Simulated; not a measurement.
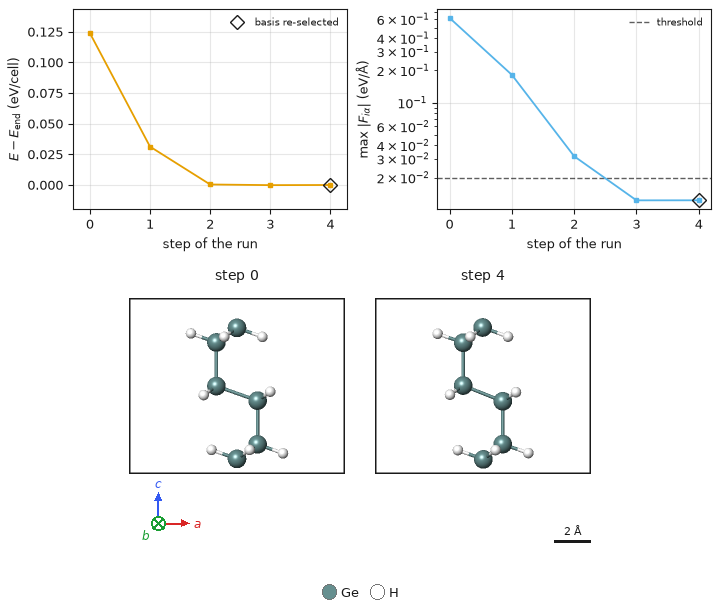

First and last geometry of a relaxation of a wire of composition Ge4H7, with the history of the run. Style: ball-and-stick. Shown: the cell of the calculation, with the vacuum cut short, along the b axis.

Case: wire along [1 1 1], 8 atoms a period, capped with H.

All numbers below come from DFT PBE, scalar-relativistic, plane waves, PAW. Settings: plane-wave cutoff 420 eV; k-point mesh 1 × 1 × 6; occupations gaussian; smearing width 0.05 eV; no spin polarisation; cell relaxed at fixed a, b, alpha, beta, gamma; force threshold 0.02 eV/Å; at most 45 steps.

**Did the run converge, and what did it change?**

It converged. After 3 accepted moves (4 points after the start) the energy has fallen by 0.124 eV per cell of the calculation. The largest force component goes from 0.62 to 0.012 eV/Å. At 1 point the geometry stayed and the basis and grid were re-selected for the new cell (energy shift of 0.1 meV per cell of the calculation at most each time). The largest moves relative to the structure's centre, 0.055 Å, are those of Ge atoms. Largest moves by element: Ge 0.055 Å, H 0.039 Å. Along the periodic axis the drawn cell goes c 9.978 → 9.973 Å (−0.1 %). Some distances before and after: Ge–Ge 2.495 → 2.437 Å, Ge–H 1.540 → 1.547 Å. Bond angles that change, for instance: H–Ge–H 109.5° → 107.4°, Ge–Ge–Ge 109.5° → 111.5°. Cost: 87 s on 4 threads of Arm Neoverse V2, on a shared host, peak memory 4.1 GiB.
